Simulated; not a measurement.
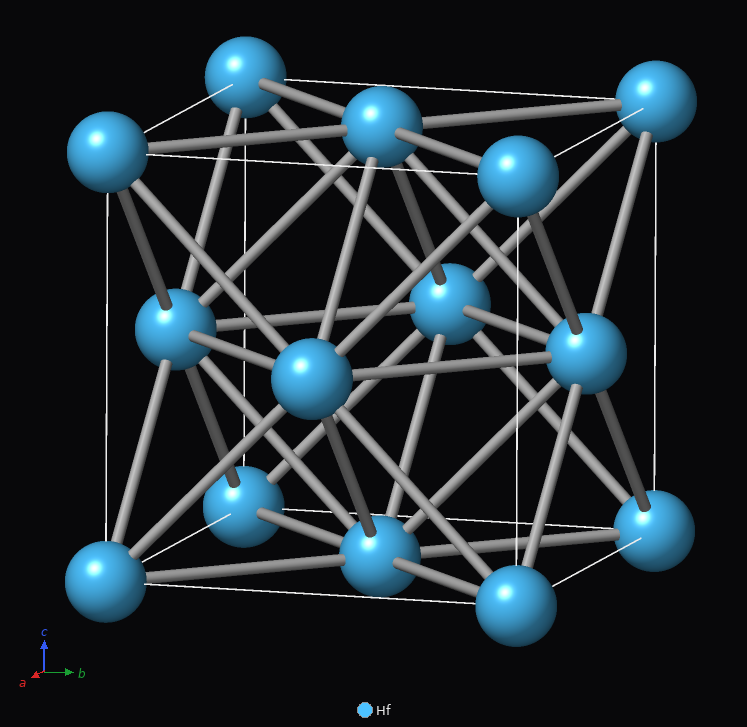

The crystal in a ball-and-stick representation, seen slightly off an axis. The drawn cell (a repeat of the simulation cell) is outlined; an atom on or near a face, edge or corner is repeated at each equivalent position.

Lattice: a = 4.552 Å, b = 4.685 Å, c = 4.685 Å, α = 89.55°, β = 90.79°, γ = 89.21°.

Bonds shown: Hf–Hf up to 3.63 Å (cut-off distances).

Give the number of atoms in the outlined cell.

4 (hafnium), counting shared atoms by their share.

What extended units do the bonds make?

The bonds build a three-dimensional framework.

What is the undistorted parent?

Strictly the space group is C2/m (No. 12, within 0.01 Å). It is a distorted form of a face-centred cubic structure, space group Fm-3m (No. 225) within 0.25 Å: face-centred cubic (Cu type).

The model was built from a structure as deposited in the Crystallography Open Database. The cell was then strained or its atoms displaced on purpose. The program was used for an electronic-structure calculation on it.

At this level of theory the cell isn't at rest (stretched, at -9 GPa), so its distances can differ from those at equilibrium, the more so the softer the solid.

Run time: the PBE single point behind this took 21 s of wall time on one thread (processor not recorded). Command: `dft run input.yaml --threads 1 --pin off --max-ram 1331MiB --backend cpu --events-out ev --progress --plain --runs-dir out`. The program was a development build.
